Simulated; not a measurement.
Take the following structure.

```
Ti O
1.0
     4.55637    0.00000    0.00000
     0.00000    5.50918    0.00000
     0.00000    0.00000    4.94716
Ti O
4 8
Direct
  0.50000 0.66859 0.75000
  0.00000 0.83141 0.25000
  0.50000 0.33141 0.25000
  0.00000 0.16859 0.75000
  0.72759 0.61637 0.08095
  0.22759 0.88363 0.91905
  0.77241 0.88363 0.58095
  0.27241 0.61637 0.41905
  0.72759 0.38363 0.58095
  0.22759 0.11637 0.41905
  0.77241 0.11637 0.08095
  0.27241 0.38363 0.91905
```

What does this file describe?

The solid is TiO$_{2}$. The space group is Pbcn (No. 60); the lattice is primitive orthorhombic. The cell comprises 4 formula units: 4 Ti, 8 O. The Ti atoms are each bonded to six O in a distorted octahedral arrangement at 1.91 to 2.06 Å. The neighbours of O are three Ti at 1.91 to 2.06 Å. Some metal-metal contacts may not be counted. The bonds build a three-dimensional framework.

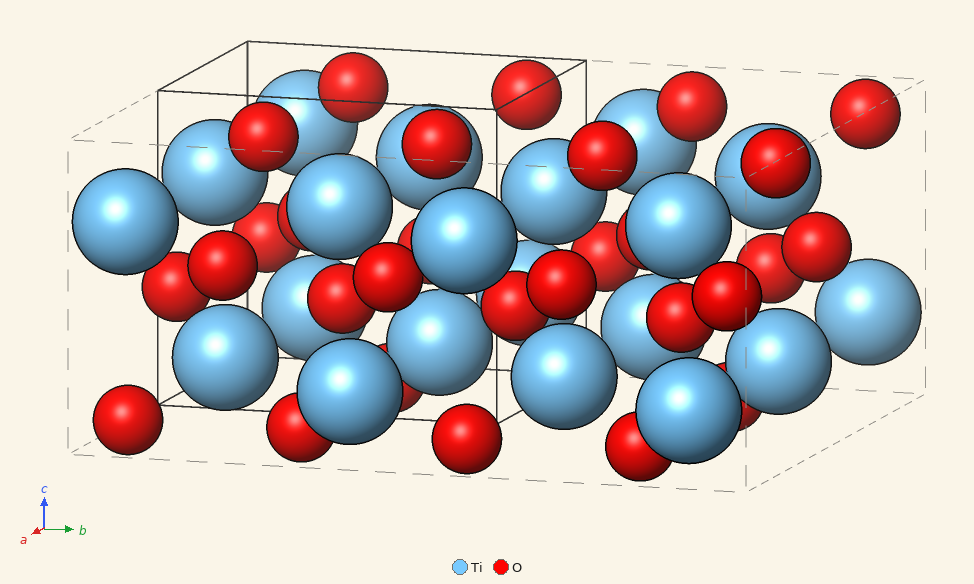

A spheres-only rendering, viewed slightly off an axis. A block of 2×2×1 cells is shown, with one conventional unit cell in solid outline. Colours: titanium blue, oxygen red.

Provenance: a structure listed in the Materials Project. Earlier steps of the study, as a rule a relaxation of our own, may have changed the cell and positions, so they can lie some per cent off the listed ones. A calculation with the program used it as input.

Time and hardware: a run of the r2SCAN+U single point behind this (12 atoms in its input) took 28 s on 2 threads of AMD EPYC 7R43 (Zen 3), with a peak memory of 1.3 GiB. Launch command: `dft run input.yaml --threads 2 --pin off --max-ram 5120MiB --backend cpu --events-out ev --progress --plain --runs-dir out`. The host was shared, and the program was a development build.
